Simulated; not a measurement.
# Geometry relaxation, with input and output: MnB₇As₈O₃₂ (charge −1) (part 4 of 4)

Continued. System: MnB₇As₈O₃₂ (defect cell, 48 atoms in the cell, total charge −1). Method: DFT PBE, scalar-relativistic, plane waves, PAW, spin-polarised; cutoff 420 eV, 2×2×2 k-mesh, Gaussian smearing of 0.01 eV, collinear spins. The structure derives from an entry of the Crystallography Open Database. It belongs to a series of runs on one base structure; here: Mn on a B site (c), charge -1, atoms relaxed at the host's cell.

Trajectory as extended XYZ, continued:
```
48
Lattice="0.0000 9.1543 0.0000 -9.1543 0.0000 0.0000 4.5772 -4.5772 6.8624" Properties=species:S:1:pos:R:3:forces:R:3 step=2 energy=-61988.00512
Mn   -4.5772    2.2886    1.7156    0.0000   0.0000   0.0000
B    -2.3363    0.1243    5.0569    0.0617   0.3530   0.0234
B     0.0000    2.2886    1.6987    0.0000   0.0000   0.2978
B     2.1643   -0.0477    5.2368   -0.3530   0.0617  -0.0234
B    -4.5772    6.8658    1.7325    0.0000   0.0000  -0.2978
B    -2.1643    4.6249    5.2368    0.3530  -0.0617  -0.0234
B     0.0000    6.8658    1.7156    0.0000   0.0000   0.0000
B     2.3363    4.4528    5.0569   -0.0617  -0.3530   0.0234
As   -2.2704   -2.2566    3.4588   -0.1093   0.0029   0.0520
As   -4.4399   -0.1356   -0.0627    0.6671   0.9610   0.7462
As    2.2704   -2.3206    3.4588    0.1093  -0.0029   0.0520
As    0.0320   -0.0182   -0.0276    0.0029   0.1093  -0.0520
As   -2.1530    2.4259    3.4939   -0.9610   0.6671  -0.7462
As   -4.7145    4.7128   -0.0627   -0.6671  -0.9610   0.7462
As    2.1530    2.1513    3.4939    0.9610  -0.6671  -0.7462
As   -0.0320    4.5953   -0.0276   -0.0029  -0.1093  -0.0520
O    -3.5732    1.0057    0.8377    0.5714  -1.8360  -1.3225
O    -1.5961   -0.9239    4.2988    0.0265  -0.1363  -0.0802
O    -8.4618    1.2727    0.8773   -0.0322  -0.0930  -0.1216
O    -6.2611   -1.0593    4.4372    0.0399  -0.1495  -0.0640
O    -3.8899    5.8692    0.9008    0.0995   0.1901   0.0978
O    -1.3884    3.5977    4.4963    0.0966   0.1031   0.2680
O    -8.4670    5.8411    0.9029   -0.0112   0.0230   0.0200
O    -6.1286    3.4406    4.2432   -0.0486   0.2778   0.1788
O    -5.8600    1.2846    2.5935   -1.8360  -0.5714   1.3225
O    -3.3479   -0.6047    5.8564   -0.1495  -0.0399   0.0640
O    -0.9966    1.6013    2.5304    0.1901  -0.0995  -0.0978
O     1.1520   -0.7371    6.0504    0.2778   0.0486  -0.1788
O    -5.5931    6.1732    2.5539   -0.0930   0.0322   0.1216
O    -3.2125    3.8847    5.9949   -0.1363  -0.0265   0.0802
O    -1.0247    6.1784    2.5283    0.0230   0.0112  -0.0200
O     1.3091    3.6770    5.7973    0.1031  -0.0966  -0.2680
O    -3.0257    1.1366    4.2432    0.0486  -0.2778   0.1788
O    -5.5811    3.5715    0.8377   -0.5714   1.8360  -1.3225
O     1.3884    0.9795    4.4963   -0.0966  -0.1031   0.2680
O    -0.6926    3.3045    0.8773    0.0322   0.0930  -0.1216
O    -2.8933    5.6365    4.4372   -0.0399   0.1495  -0.0640
O    -5.2645    7.8623    0.9008   -0.0995  -0.1901   0.0978
O     1.5961    5.5011    4.2988   -0.0265   0.1363  -0.0802
O    -0.6873    7.8904    0.9029    0.0112  -0.0230   0.0200
O     3.3479   -3.9725    5.8564    0.1495   0.0399   0.0640
O     1.0247   -1.6013    2.5283   -0.0230  -0.0112  -0.0200
O    -1.1520   -3.8400    6.0504   -0.2778  -0.0486  -0.1788
O    -3.5613   -1.5960    2.5539    0.0930  -0.0322   0.1216
O     3.2125    0.6925    5.9949    0.1363   0.0265   0.0802
O     0.9966    2.9759    2.5304   -0.1901   0.0995  -0.0978
O    -1.3091    0.9002    5.7973   -0.1031   0.0966  -0.2680
O    -3.2943    3.2926    2.5935    1.8360   0.5714   1.3225
48
Lattice="0.0000 9.1543 0.0000 -9.1543 0.0000 0.0000 4.5772 -4.5772 6.8624" Properties=species:S:1:pos:R:3:forces:R:3 step=3 energy=-61988.46371
Mn   -4.5772    2.2886    1.7156    0.0000   0.0000   0.0000
B    -2.3399    0.1710    5.0189    0.0789   0.0334   0.0067
B     0.0000    2.2886    1.7062    0.0000   0.0000  -0.0017
B     2.1176   -0.0513    5.2747   -0.0334   0.0789  -0.0067
B    -4.5772    6.8658    1.7250    0.0000   0.0000   0.0017
B    -2.1176    4.6285    5.2747    0.0334  -0.0789  -0.0067
B     0.0000    6.8658    1.7156    0.0000   0.0000   0.0000
B     2.3399    4.4062    5.0189   -0.0789  -0.0334   0.0067
As   -2.2703   -2.2598    3.4713    0.1716   0.0395  -0.0645
As   -4.3719   -0.1251   -0.0545   -0.7586  -1.0759  -0.7570
As    2.2703   -2.3174    3.4713   -0.1716  -0.0395  -0.0645
As    0.0288   -0.0183   -0.0401    0.0395  -0.1716   0.0645
As   -2.1635    2.4938    3.4857    1.0759  -0.7586   0.7570
As   -4.7824    4.7023   -0.0545    0.7586   1.0759  -0.7570
As    2.1635    2.0833    3.4857   -1.0759   0.7586   0.7570
As   -0.0288    4.5954   -0.0401   -0.0395   0.1716   0.0645
O    -3.4585    0.9336    0.7823    0.5907   0.9037   0.7095
O    -1.6072   -0.9072    4.2710    0.0521   0.1168   0.0980
O    -8.4827    1.2695    0.8601    0.0327   0.1411   0.1551
O    -6.2967   -1.0694    4.4714    0.0352   0.0864   0.0955
O    -3.9137    5.8559    0.9018   -0.1598  -0.1011  -0.0534
O    -1.3489    3.5831    4.5669   -0.3049  -0.0845  -0.2904
O    -8.4733    5.8394    0.8978    0.0453   0.0464   0.0614
O    -6.1215    3.4062    4.2113    0.0350  -0.1174  -0.1038
O    -5.9322    1.1699    2.6490    0.9037  -0.5907  -0.7095
O    -3.3579   -0.5691    5.8222    0.0864  -0.0352  -0.0955
O    -1.0098    1.6251    2.5294   -0.1011   0.1598   0.0534
O     1.1176   -0.7442    6.0823   -0.1174  -0.0350   0.1038
O    -5.5963    6.1942    2.5711    0.1411  -0.0327  -0.1551
O    -3.1958    3.8958    6.0226    0.1168  -0.0521  -0.0980
O    -1.0264    6.1847    2.5334    0.0464  -0.0453  -0.0614
O     1.2945    3.6375    5.7268   -0.0845   0.3049   0.2904
O    -3.0328    1.1710    4.2113   -0.0350   0.1174  -0.1038
O    -5.6959    3.6436    0.7823   -0.5907  -0.9037   0.7095
O     1.3489    0.9941    4.5669    0.3049   0.0845  -0.2904
O    -0.6716    3.3077    0.8601   -0.0327  -0.1411   0.1551
O    -2.8577    5.6465    4.4714   -0.0352  -0.0864   0.0955
O    -5.2407    7.8756    0.9018    0.1598   0.1011  -0.0534
O     1.6072    5.4844    4.2710   -0.0521  -0.1168   0.0980
O    -0.6810    7.8921    0.8978   -0.0453  -0.0464   0.0614
O     3.3579   -4.0081    5.8222   -0.0864   0.0352  -0.0955
O     1.0264   -1.6076    2.5334   -0.0464   0.0453  -0.0614
O    -1.1176   -3.8329    6.0823    0.1174   0.0350   0.1038
O    -3.5580   -1.6170    2.5711   -0.1411   0.0327  -0.1551
O     3.1958    0.6814    6.0226   -0.1168   0.0521  -0.0980
O     1.0098    2.9521    2.5294    0.1011  -0.1598   0.0534
O    -1.2945    0.9396    5.7268    0.0845  -0.3049   0.2904
O    -3.2222    3.4073    2.6490   -0.9037   0.5907  -0.7095
48
Lattice="0.0000 9.1543 0.0000 -9.1543 0.0000 0.0000 4.5772 -4.5772 6.8624" Properties=species:S:1:pos:R:3:forces:R:3 step=4 energy=-61988.57166
Mn   -4.5772    2.2886    1.7156    0.0000   0.0000   0.0000
B    -2.3406    0.1700    5.0278    0.0059   0.0511   0.0161
B     0.0000    2.2886    1.7059    0.0000   0.0000   0.0049
B     2.1186   -0.0521    5.2658   -0.0511   0.0059  -0.0161
B    -4.5772    6.8658    1.7253    0.0000   0.0000  -0.0049
B    -2.1186    4.6292    5.2658    0.0511  -0.0059  -0.0161
B     0.0000    6.8658    1.7156    0.0000   0.0000   0.0000
B     2.3406    4.4071    5.0278   -0.0059  -0.0511   0.0161
As   -2.2651   -2.2526    3.4689   -0.0177   0.0220   0.0064
As   -4.3817   -0.1346   -0.0567   -0.0589   0.0544   0.0790
As    2.2651   -2.3246    3.4689    0.0177  -0.0220   0.0064
As    0.0360   -0.0235   -0.0377    0.0220   0.0177  -0.0064
As   -2.1540    2.4841    3.4879   -0.0544  -0.0589  -0.0790
As   -4.7726    4.7117   -0.0567    0.0589  -0.0544   0.0790
As    2.1540    2.0931    3.4879    0.0544   0.0589  -0.0790
As   -0.0360    4.6007   -0.0377   -0.0220  -0.0177  -0.0064
O    -3.4611    0.9483    0.7993    0.0787  -0.0149  -0.0125
O    -1.6018   -0.9003    4.2789    0.0089  -0.0102  -0.0069
O    -8.4767    1.2692    0.8677   -0.0226  -0.0079   0.0058
O    -6.2956   -1.0729    4.4694   -0.0045  -0.0266   0.0302
O    -3.9123    5.8586    0.9007   -0.0285   0.0049  -0.0161
O    -1.3543    3.5916    4.5418   -0.0566   0.0262  -0.0139
O    -8.4723    5.8419    0.8989    0.0174   0.0056   0.0205
O    -6.1241    3.4030    4.2176   -0.0169   0.0062   0.0087
O    -5.9174    1.1725    2.6319   -0.0149  -0.0787   0.0125
O    -3.3615   -0.5701    5.8242   -0.0266   0.0045  -0.0302
O    -1.0072    1.6237    2.5305    0.0049   0.0285   0.0161
O     1.1144   -0.7417    6.0760    0.0062   0.0169  -0.0087
O    -5.5966    6.1882    2.5635   -0.0079   0.0226  -0.0058
O    -3.1889    3.8904    6.0147   -0.0102  -0.0089   0.0069
O    -1.0239    6.1837    2.5323    0.0056  -0.0174  -0.0205
O     1.3030    3.6428    5.7518    0.0262   0.0566   0.0139
O    -3.0303    1.1742    4.2176    0.0169  -0.0062   0.0087
O    -5.6932    3.6289    0.7993   -0.0787   0.0149  -0.0125
O     1.3543    0.9855    4.5418    0.0566  -0.0262  -0.0139
O    -0.6776    3.3080    0.8677    0.0226   0.0079   0.0058
O    -2.8587    5.6501    4.4694    0.0045   0.0266   0.0302
O    -5.2421    7.8729    0.9007    0.0285  -0.0049  -0.0161
O     1.6018    5.4775    4.2789   -0.0089   0.0102  -0.0069
O    -0.6821    7.8896    0.8989   -0.0174  -0.0056   0.0205
O     3.3615   -4.0070    5.8242    0.0266  -0.0045  -0.0302
O     1.0239   -1.6065    2.5323   -0.0056   0.0174  -0.0205
O    -1.1144   -3.8355    6.0760   -0.0062  -0.0169  -0.0087
O    -3.5577   -1.6110    2.5635    0.0079  -0.0226  -0.0058
O     3.1889    0.6868    6.0147    0.0102   0.0089   0.0069
O     1.0072    2.9535    2.5305   -0.0049  -0.0285   0.0161
O    -1.3030    0.9343    5.7518   -0.0262  -0.0566   0.0139
O    -3.2369    3.4046    2.6319    0.0149   0.0787   0.0125
48
Lattice="0.0000 9.1543 0.0000 -9.1543 0.0000 0.0000 4.5772 -4.5772 6.8624" Properties=species:S:1:pos:R:3:forces:R:3 step=5 energy=-61988.56895 accepted=F
Mn   -4.5772    2.2886    1.7156    0.0000   0.0000   0.0000
B    -2.3498    0.1835    5.0323   -0.0647   0.0513  -0.0645
B     0.0000    2.2886    1.7062    0.0000   0.0000   0.0589
B     2.1050   -0.0612    5.2614   -0.0513  -0.0647   0.0645
B    -4.5772    6.8658    1.7250    0.0000   0.0000  -0.0589
B    -2.1050    4.6383    5.2614    0.0513   0.0647   0.0645
B     0.0000    6.8658    1.7156    0.0000   0.0000   0.0000
B     2.3498    4.3936    5.0323    0.0647  -0.0513  -0.0645
As   -2.2629   -2.2363    3.4722   -0.0075   0.0040   0.0094
As   -4.3661   -0.1327   -0.0481   -0.0461  -0.0138   0.1114
As    2.2629   -2.3409    3.4722    0.0075  -0.0040   0.0094
As    0.0523   -0.0257   -0.0410    0.0040   0.0075  -0.0094
As   -2.1559    2.4997    3.4793    0.0138  -0.0461  -0.1114
As   -4.7883    4.7098   -0.0481    0.0461   0.0138   0.1114
As    2.1559    2.0775    3.4793   -0.0138   0.0461  -0.1114
As   -0.0523    4.6029   -0.0410   -0.0040  -0.0075  -0.0094
O    -3.4416    0.9360    0.8243   -0.0107   0.0517  -0.0336
O    -1.6024   -0.8755    4.2724   -0.0443  -0.0482   0.0009
O    -8.4775    1.2699    0.8687    0.0177   0.0139   0.0107
O    -6.3035   -1.1050    4.4948   -0.0182   0.1028   0.0335
O    -3.9188    5.8645    0.8896    0.0260  -0.1014   0.0319
O    -1.3526    3.6151    4.5209    0.0025  -0.0490  -0.0389
O    -8.4781    5.8349    0.9016   -0.0219   0.0303  -0.0194
O    -6.1250    3.3761    4.2264    0.0844   0.0052  -0.0550
O    -5.9297    1.1530    2.6069    0.0517   0.0107   0.0336
O    -3.3936   -0.5622    5.7988    0.1028   0.0182  -0.0335
O    -1.0012    1.6302    2.5416   -0.1014  -0.0260  -0.0319
O     1.0875   -0.7408    6.0672    0.0052  -0.0844   0.0550
O    -5.5959    6.1889    2.5625    0.0139  -0.0177  -0.0107
O    -3.1641    3.8909    6.0212   -0.0482   0.0443  -0.0009
O    -1.0309    6.1895    2.5296    0.0303   0.0219   0.0194
O     1.3266    3.6412    5.7727   -0.0490  -0.0025   0.0389
O    -3.0294    1.2011    4.2264   -0.0844  -0.0052  -0.0550
O    -5.7127    3.6412    0.8243    0.0107  -0.0517  -0.0336
O     1.3526    0.9620    4.5209   -0.0025   0.0490  -0.0389
O    -0.6768    3.3073    0.8687   -0.0177  -0.0139   0.0107
O    -2.8508    5.6822    4.4948    0.0182  -0.1028   0.0335
O    -5.2355    7.8670    0.8896   -0.0260   0.1014   0.0319
O     1.6024    5.4527    4.2724    0.0443   0.0482   0.0009
O    -0.6762    7.8967    0.9016    0.0219  -0.0303  -0.0194
O     3.3936   -4.0150    5.7988   -0.1028  -0.0182  -0.0335
O     1.0309   -1.6124    2.5296   -0.0303  -0.0219   0.0194
O    -1.0875   -3.8364    6.0672   -0.0052   0.0844   0.0550
O    -3.5585   -1.6118    2.5625   -0.0139   0.0177  -0.0107
O     3.1641    0.6862    6.0212    0.0482  -0.0443  -0.0009
O     1.0012    2.9469    2.5416    0.1014   0.0260  -0.0319
O    -1.3266    0.9359    5.7727    0.0490   0.0025   0.0389
O    -3.2246    3.4241    2.6069   -0.0517  -0.0107   0.0336
48
Lattice="0.0000 9.1543 0.0000 -9.1543 0.0000 0.0000 4.5772 -4.5772 6.8624" Properties=species:S:1:pos:R:3:forces:R:3 step=6 energy=-61988.58015
Mn   -4.5772    2.2886    1.7156    0.0000   0.0000   0.0000
B    -2.3442    0.1778    5.0262    0.0082   0.0179   0.0129
B     0.0000    2.2886    1.7047    0.0000   0.0000  -0.0017
B     2.1108   -0.0556    5.2675   -0.0179   0.0082  -0.0129
B    -4.5772    6.8658    1.7265    0.0000   0.0000   0.0017
B    -2.1108    4.6328    5.2675    0.0179  -0.0082  -0.0129
B     0.0000    6.8658    1.7156    0.0000   0.0000   0.0000
B     2.3442    4.3994    5.0262   -0.0082  -0.0179   0.0129
As   -2.2636   -2.2481    3.4719    0.0053   0.0042   0.0071
As   -4.3737   -0.1289   -0.0473    0.0096  -0.0022   0.0165
As    2.2636   -2.3291    3.4719   -0.0053  -0.0042   0.0071
As    0.0405   -0.0250   -0.0407    0.0042  -0.0053  -0.0071
As   -2.1597    2.4920    3.4785    0.0022   0.0096  -0.0165
As   -4.7806    4.7061   -0.0473   -0.0096   0.0022   0.0165
As    2.1597    2.0852    3.4785   -0.0022  -0.0096  -0.0165
As   -0.0405    4.6021   -0.0407   -0.0042   0.0053  -0.0071
O    -3.4453    0.9491    0.8083    0.0128   0.0121  -0.0063
O    -1.6020   -0.8909    4.2755   -0.0017  -0.0097  -0.0163
O    -8.4794    1.2686    0.8671   -0.0010  -0.0109   0.0020
O    -6.3004   -1.0851    4.4848   -0.0073  -0.0245  -0.0062
O    -3.9173    5.8561    0.9015   -0.0144  -0.0045  -0.0096
O    -1.3570    3.6003    4.5308   -0.0107   0.0041   0.0001
O    -8.4730    5.8405    0.8993   -0.0009  -0.0077  -0.0064
O    -6.1224    3.3918    4.2160   -0.0168   0.0044   0.0071
O    -5.9167    1.1567    2.6229    0.0121  -0.0128   0.0063
O    -3.3737   -0.5654    5.8088   -0.0245   0.0073   0.0062
O    -1.0096    1.6287    2.5297   -0.0045   0.0144   0.0096
O     1.1032   -0.7434    6.0776    0.0044   0.0168  -0.0071
O    -5.5971    6.1908    2.5641   -0.0109   0.0010  -0.0020
O    -3.1795    3.8906    6.0181   -0.0097   0.0017   0.0163
O    -1.0252    6.1844    2.5319   -0.0077   0.0009   0.0064
O     1.3117    3.6456    5.7629    0.0041   0.0107  -0.0001
O    -3.0319    1.1854    4.2160    0.0168  -0.0044   0.0071
O    -5.7090    3.6281    0.8083   -0.0128  -0.0121  -0.0063
O     1.3570    0.9769    4.5308    0.0107  -0.0041   0.0001
O    -0.6749    3.3085    0.8671    0.0010   0.0109   0.0020
O    -2.8540    5.6622    4.4848    0.0073   0.0245  -0.0062
O    -5.2371    7.8754    0.9015    0.0144   0.0045  -0.0096
O     1.6020    5.4681    4.2755    0.0017   0.0097  -0.0163
O    -0.6813    7.8910    0.8993    0.0009   0.0077  -0.0064
O     3.3737   -4.0118    5.8088    0.0245  -0.0073   0.0062
O     1.0252   -1.6073    2.5319    0.0077  -0.0009   0.0064
O    -1.1032   -3.8338    6.0776   -0.0044  -0.0168  -0.0071
O    -3.5572   -1.6137    2.5641    0.0109  -0.0010  -0.0020
O     3.1795    0.6866    6.0181    0.0097  -0.0017   0.0163
O     1.0096    2.9485    2.5297    0.0045  -0.0144   0.0096
O    -1.3117    0.9316    5.7629   -0.0041  -0.0107  -0.0001
O    -3.2377    3.4205    2.6229   -0.0121   0.0128   0.0063
```

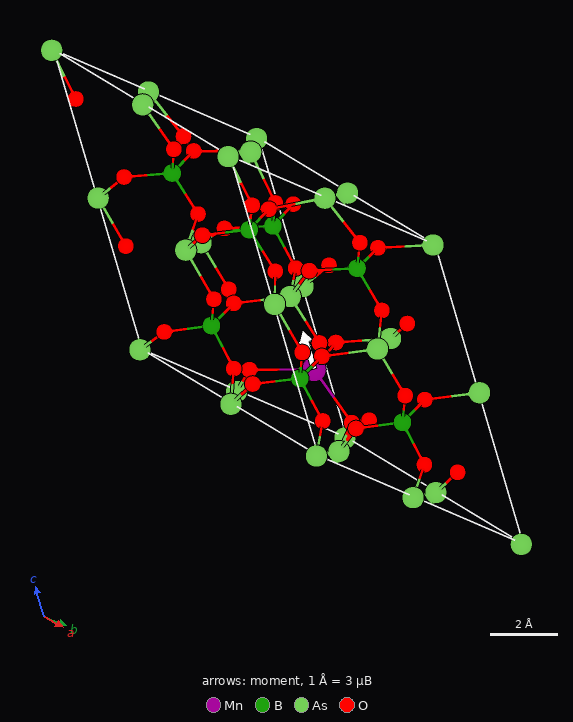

Fig. 1: Magnetic moments of the sites as white arrows (ball-and-stick view of the cell of the calculation, seen at an oblique angle); small moments hardly show. The run is collinear, so the axis drawn is arbitrary. Site moments: Mn1 (3.81 μB). They are counted near the atoms and needn't add up to the moment of the cell. Atoms are counted from 1 in the order of the input.

Key numbers:

```csv
quantity,value
outcome,converged
electrons treated,349
free energy,−61988.5801 eV
Fermi energy,7.375 eV
gap on the k-point mesh,0.93 eV
net moment of the cell,5.00 μB
integrated absolute moment,5.02 μB
final volume,575.08 Å³
largest force (length of the vector) at the end,0.026 eV/Å
wall time,3.4 min (CPU time 13 min)
peak memory,2.8 GiB
```

Remarks:

Semilocal DFT without U tends to delocalise the d electrons of such compounds and to underestimate the gap.
